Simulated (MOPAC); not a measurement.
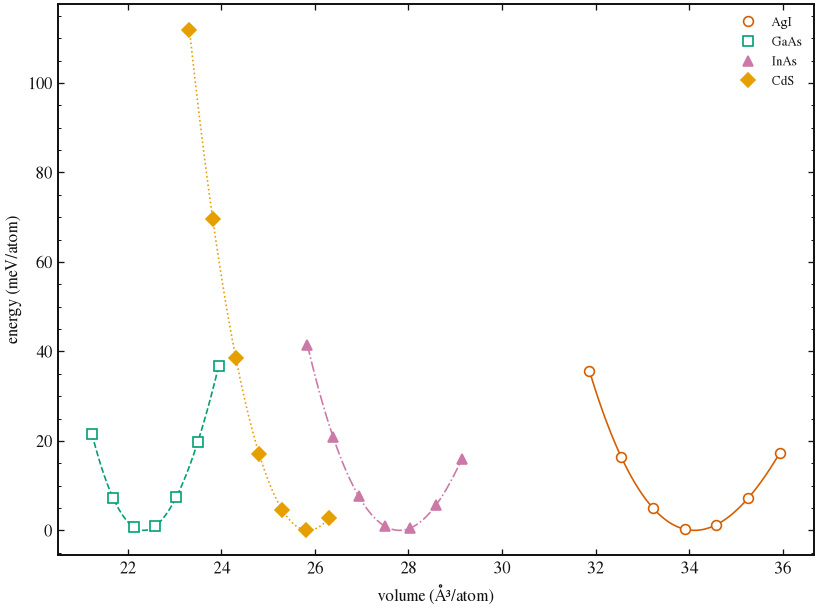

The figure shows the energy against volume, with one curve for each compound, for AgI, CdS, GaAs and InAs (all in space group F-43m (No. 216)).

Calculation (MOPAC 23.2.5): tight-binding or semiempirical theory, no spin polarisation; energies at scaled volumes of the given cell, shape and fractions fixed, counted from the fit's minimum, third-order Birch-Murnaghan fit. Level: PM7.

- k mesh: 1×1×1
- potentials: the method's own minimal valence basis

**Order the curves by fitted equilibrium volume, smallest first.**

GaAs 22.340, CdS 25.857, InAs 27.806, AgI 34.111 Å³/atom.

**Order the curves by fitted bulk modulus, smallest first.**

AgI 65.0, InAs 85.8, GaAs 115.6, CdS 119.2 GPa.

Caveats: gamma point supercell.

Run times: 31 timed runs behind this took 4.2 to 86 s of wall time each (median 7.4 s), on one thread of various Arm Neoverse and Intel Xeon processors. Launch command of the longest: `mopac AgI.mop`. The hosts were shared, so the times are rough.
